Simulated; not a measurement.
```
V Cl O
1.0
     3.33104    0.00000    0.00000
     0.00000    3.74941    0.00000
     0.00000    0.00000    8.19716
V Cl O
2 2 2
Direct
  0.00000 0.50000 0.11234
  0.50000 0.00000 0.88766
  0.50000 0.50000 0.31899
  0.00000 0.00000 0.68101
  0.50000 0.50000 0.95831
  0.00000 0.00000 0.04169
```

Space group Pmmn (the run itself found Pmm2); started from the VClO prototype; the SCF solution may not be the lowest one; the program warned that another magnetic order may lie lower; spin-polarised.

All numbers below come from an electronic-structure code, DFT r2SCAN, scalar-relativistic, plane waves, PAW.

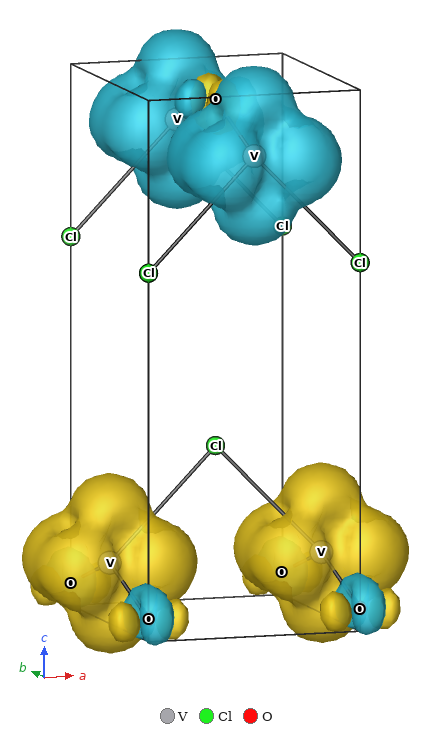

VClO. Isosurfaces of the magnetisation density (up minus down) at +0.04 (yellow) and −0.04 e/Å³ (cyan), seen slightly off an axis. Sticks mark near contacts.

Core electrons are frozen (PAW), and the valence fields are smoothed inside the atomic spheres.

### Which atoms carry the moments, and with what signs?

The largest spin moments sit on V: +1.5 μB and −1.5 μB in one cell of 6 atoms: antiferromagnetic in this solution, which needn't be the ground state, with every nearest magnetic neighbour opposed. The cell of the calculation (6 atoms) carries 0.0 μB of net spin moment.

The r2SCAN single point behind this (6 atoms in its input) took 2.6 min of wall time on 4 threads of Arm Neoverse V1, with a peak memory of 2 GiB. Launch command: `dft run input.yaml --threads 4 --pin off --max-ram 7168MiB --backend cpu --events-out ev --progress --plain --runs-dir out`. The host was shared, so the time is rough. The program was a development build.
